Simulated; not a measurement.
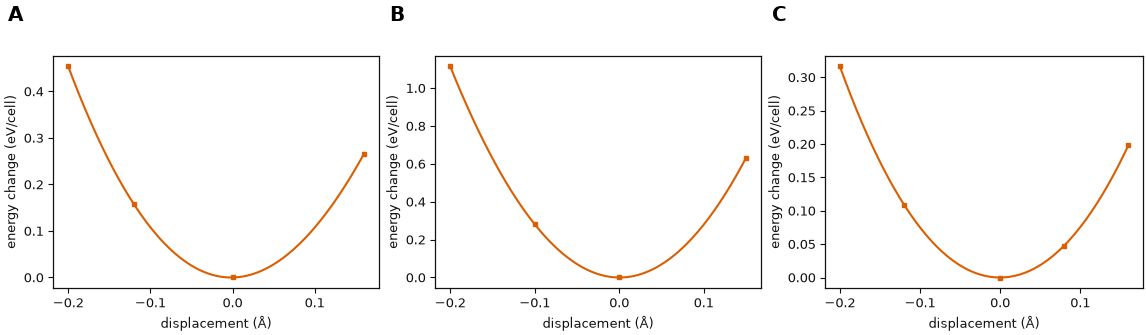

Each panel shows the energy change against displacement for one of these solids: C, P6_3/mmc (No. 194), 9.2 Å³/atom, direction [1.0, 0.0, 0.0], moved atom 1; SnO₂, I4_1/amd (No. 141), 13.6 Å³/atom, direction [-0.77989, 0.0, 0.62592], moved atom 3; ZrO₂, Fm-3m (No. 225), 11.0 Å³/atom, direction [-0.70711, 0.70711, 0.0], moved atom 1.

How it was computed, with an electronic-structure code: one atom of a crystal moved along a line, all else fixed, by plane-wave density functional theory with PAW datasets, free energies less that of the undisturbed cell, pressure positive in compression; scalar-relativistic. Level: r2SCAN, no spin polarisation.

### Which panel belongs to which solid?

A is SnO₂ (energy change from 0.0000 eV/cell to 0.4537 eV/cell); B is C (energy change from 0.00 eV/cell to 1.11 eV/cell); C is ZrO₂ (energy change from 0.0000 eV/cell to 0.3163 eV/cell).

Cost: 13 of the runs behind this (r2SCAN single point; inputs of 4 to 12 atoms) took 15 s to 2.8 min of wall time each (median 99 s), on 1 to 2 threads of various Arm Neoverse and Intel Xeon processors. The hosts were shared with other jobs. The program was a development build.
